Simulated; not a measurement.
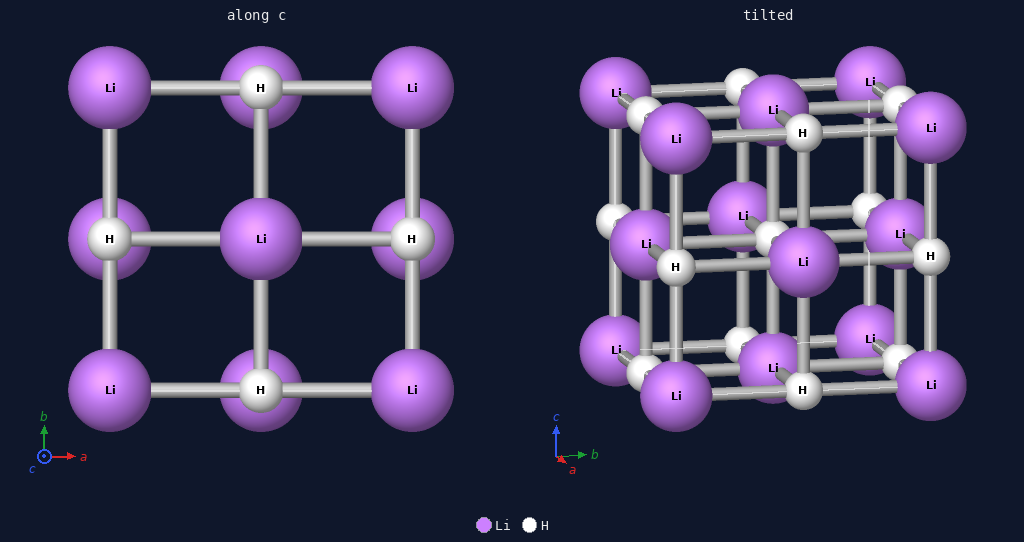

Ball-and-stick drawing of the structure, looking along the c axis and slightly off an axis. The box is the conventional unit cell; atoms on or close to its faces, edges and corners are drawn wherever they repeat.

LiH, space group Fm-3m (No. 225), a = 4.00 Å, b = 4.00 Å, c = 4.00 Å, α = 90.00°, β = 90.00°, γ = 90.00°.

Setup: DFT r2SCAN, scalar-relativistic, plane waves, PAW; wavefunction cutoff 500 eV, k-points about 0.27 Å⁻¹ apart, Gaussian smearing of 0.02 eV, no spin polarisation.

**What does the calculation say: metal or gapped?**

An insulator at this level, with a gap of 3.63 eV.

**What is the pressure at this volume?**

The computed pressure is 0.0 GPa, close to zero.

Starting structure: a structure as deposited in the Crystallography Open Database, with elements exchanged, so it need not be a known form of the compound. Earlier steps of the study, as a rule a relaxation of our own, may have changed the cell and positions, so they can lie some per cent off the listed ones. The program was used for an electronic-structure calculation on it.

The run behind this (2 atoms in its input, 2 SCF iterations) needed 1.9 s on one thread of Arm Neoverse V2, with a peak memory of 0.25 GiB. Command: `dft run input.yaml --threads 1 --pin off --max-ram 2560MiB --backend cpu --events-out ev --progress --plain --runs-dir out`. The host was shared, and the program was a development build.
